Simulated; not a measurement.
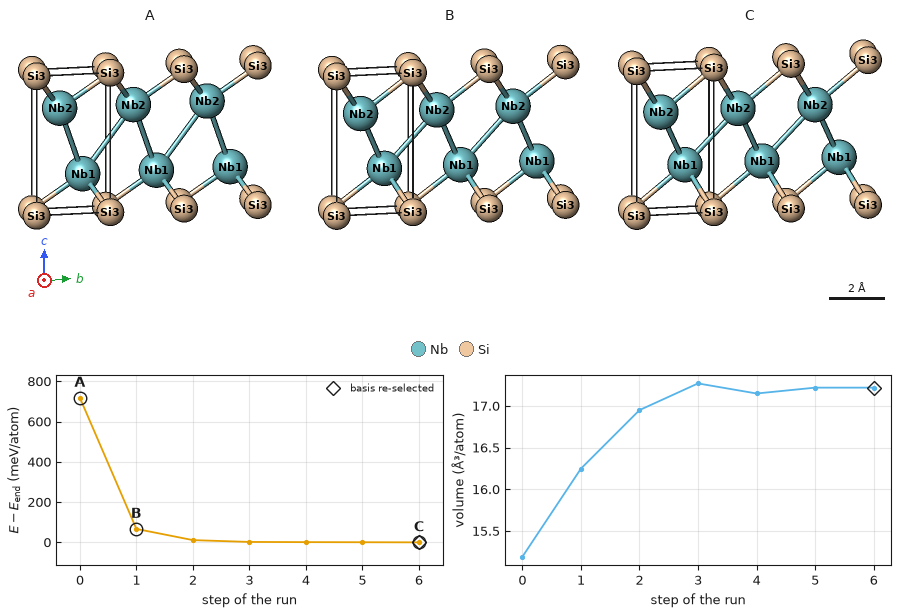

Frames of a relaxation of crystalline Nb$_{2}$Si (a generated structure, set up in P-3m1) (coarse preliminary run), marked on the history of the run. A ball-and-stick model of the cell of the calculation, repeated 1 × 3 × 1 with one cell outlined, seen from a free direction.

Case: C → Si, Ta → Nb on all its sites, cell and atoms relaxed.

These are results of DFT PBEsol, scalar-relativistic, plane waves, PAW, not measurements.

The input:
```yaml
crystal:
  lattice:
    - [3.2107622415, 0.0, 0.0]
    - [-1.6053811207, 2.7806016666, 0.0]
    - [0.0, 0.0, 5.1046474469]
  atoms:
    - { symbol: Nb, position: [0.3333333333, 0.6666666667, 0.2528761941] }
    - { symbol: Nb, position: [0.6666666667, 0.3333333333, 0.7471238059] }
    - { symbol: Si, position: [0.0, 0.0, 0.0] }
basis:
  ecutwfc: 420
kpoints:
  mp_grid: { grid: [6, 6, 4] }
hamiltonian:
  xc: pbesol
scf:
  occupations: { method: gaussian, width: 0.1 }
output:
  forces: true
  stress: true
  eigenvalues: true
relax:
  adjacent_minimum: "off"
  f_tol: 0.05
  max_steps: 60
  cell: { stress_tol: 0.5 }
```

Run as
```bash
dft run input.yaml --threads 1 --pin off --max-ram 2560MiB --backend cpu --events-out ev --progress --plain --runs-dir out
```

Q: What happens along the run?

A: After 5 accepted moves (6 points after the start) the energy has fallen by 718 meV per atom. The largest force component goes from 6.2 to 0.042 eV/Å. Pressure: 47.13 GPa at the start and 0.10 GPa at the end. The SCF was repeated once at an unchanged geometry on a basis and grid sized afresh for the cell, which shifted the energy by 0.6 meV per atom at most. The largest moves relative to the cell, 0.28 Å, are those of Nb1 and Nb2. Nb2 goes along −c. Si stays in place. The volume changes by +13.4 %, with a = b 3.211 → 3.356 Å (+4.5 %), c 5.105 → 5.295 Å (+3.7 %). Near-neighbour distances that change, for instance: Nb1–Nb2 3.178 → 3.776 Å, Nb1–Nb2 (another image) 3.131 → 2.824 Å, Nb1–Si3 2.259 → 2.526 Å, Nb1–Nb1 3.211 → 3.356 Å. Bond angles that change, for instance: Nb2–Nb1–Si3 161.2° → 173.2°, Nb2–Nb1–Nb2 61.7° → 72.9°, Nb1–Si3–Nb2 89.4° → 96.7°. The space group stays P-3m1 (No. 164). The run took 7.9 s on 1 thread of Arm Neoverse V2, with other jobs on the host, peak memory 0.32 GiB. Energy changes below include the shifts from bases selected anew. From step 0 to 1: Nb atoms move most (0.19 Å), volume +7.0 %, energy −651 meV per atom. From step 1 to 6: Nb atoms move most (0.08 Å), volume +6.0 %, energy −66.7 meV per atom.

| step | E − E(0), meV/atom | largest force component, eV/Å | pressure, GPa | volume, Å³/atom | note |
| --- | --- | --- | --- | --- | --- |
| 0 | 0.00 | 6.1615 | 47.13 | 15.191 |  |
| 1 | -651.33 | 1.2062 | 13.12 | 16.248 |  |
| 2 | -706.88 | 0.4629 | 3.06 | 16.950 |  |
| 3 | -715.96 | 0.1912 | -0.18 | 17.270 |  |
| 4 | -716.89 | 0.1497 | 0.67 | 17.150 |  |
| 5 | -717.43 | 0.0424 | 0.07 | 17.220 |  |
| 6 | -717.99 | 0.0420 | 0.10 | 17.220 | same geometry, new basis |
